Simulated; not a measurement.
Start from this file.

```cif
data_structure
_symmetry_space_group_name_H-M 'P 1'
_symmetry_Int_Tables_number 1
_cell_length_a 7.8525
_cell_length_b 7.9726
_cell_length_c 8.2462
_cell_angle_alpha 90.000
_cell_angle_beta 89.999
_cell_angle_gamma 90.000
_cell_volume 516.25
loop_
_atom_site_label
_atom_site_type_symbol
_atom_site_fract_x
_atom_site_fract_y
_atom_site_fract_z
_atom_site_occupancy
O1 O 0.00014 0.18561 0.00014 1
O2 O 0.00014 0.81439 0.00014 1
Ta1 Ta 0.25014 0.25000 0.00014 1
La1 La 0.00028 0.50000 0.24643 1
O3 O 0.50014 0.68561 0.00014 1
Ta2 Ta 0.75014 0.75000 0.00014 1
Ta3 Ta 0.25014 0.75000 0.00014 1
N1 N 0.25014 0.74960 0.25014 1
O4 O 0.00014 0.68561 0.50014 1
Ta4 Ta 0.25014 0.75000 0.50014 1
O5 O 0.50014 0.31439 0.00014 1
La2 La 0.00000 0.00000 0.25385 1
La3 La 0.50028 0.00000 0.24643 1
N2 N 0.25014 0.25040 0.25014 1
N3 N 0.31379 0.00000 0.00050 1
N4 N 0.18649 0.00000 0.49977 1
O6 O 0.00014 0.31439 0.50014 1
La4 La 0.00028 0.00000 0.74643 1
Ta5 Ta 0.75014 0.25000 0.00014 1
La5 La 0.50000 0.50000 0.25385 1
N5 N 0.75014 0.75040 0.25014 1
N6 N 0.81379 0.50000 0.00050 1
N7 N 0.75014 0.24960 0.25014 1
N8 N 0.68649 0.50000 0.49977 1
O7 O 0.50014 0.18561 0.50014 1
O8 O 0.50014 0.81439 0.50014 1
Ta6 Ta 0.75014 0.25000 0.50014 1
Ta7 Ta 0.25014 0.25000 0.50014 1
La6 La 0.00000 0.50000 0.75385 1
La7 La 0.50028 0.50000 0.74643 1
N9 N 0.25014 0.75040 0.75014 1
N10 N 0.31379 0.50000 0.50050 1
N11 N 0.25014 0.24960 0.75014 1
N12 N 0.18649 0.50000 0.99977 1
Ta8 Ta 0.75014 0.75000 0.50014 1
N13 N 0.75014 0.74960 0.75014 1
La8 La 0.50000 0.00000 0.75385 1
N14 N 0.75014 0.25040 0.75014 1
N15 N 0.81379 0.00000 0.50050 1
N16 N 0.68649 0.00000 0.99977 1
```

### Work out the structure from the coordinates.

The solid is LaTaN2O. Within 0.01 Å the space group is Fmmm (No. 69), face-centred orthorhombic. The cell comprises 8 formula units: 8 La, 8 Ta, 16 N, 8 O.

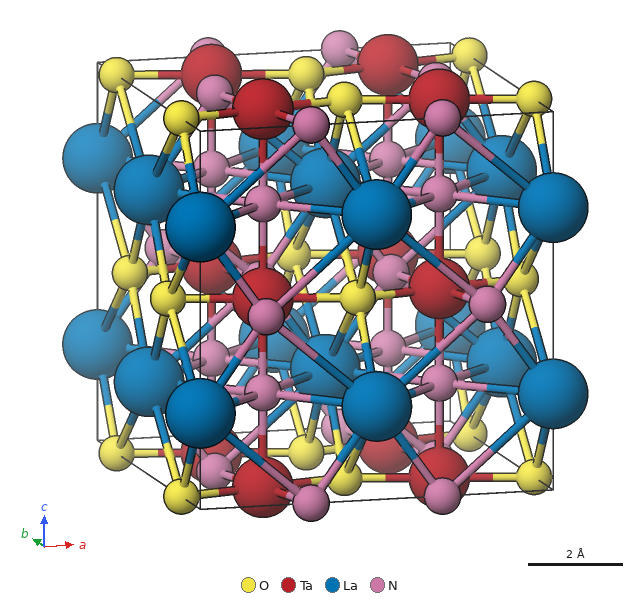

This ball-and-stick model is shown slightly off an axis. The drawn cell (a repeat of the simulation cell) is drawn as a box.

Its origin is a structure listed in the Materials Project. Atoms and cell were optimised with DFT PBEsol, scalar-relativistic, plane waves, PAW.

The PBEsol cell relaxation behind this (10 atoms in its input) needed 19 s of wall time on 8 threads of Arm Neoverse V1, with a peak memory of 0.92 GiB. Launch command: `dft run input.yaml --threads 8 --pin off --max-ram 14336MiB --backend cpu --events-out ev --progress --plain --runs-dir out`. The host was shared, so the time is rough. The program was a development build.
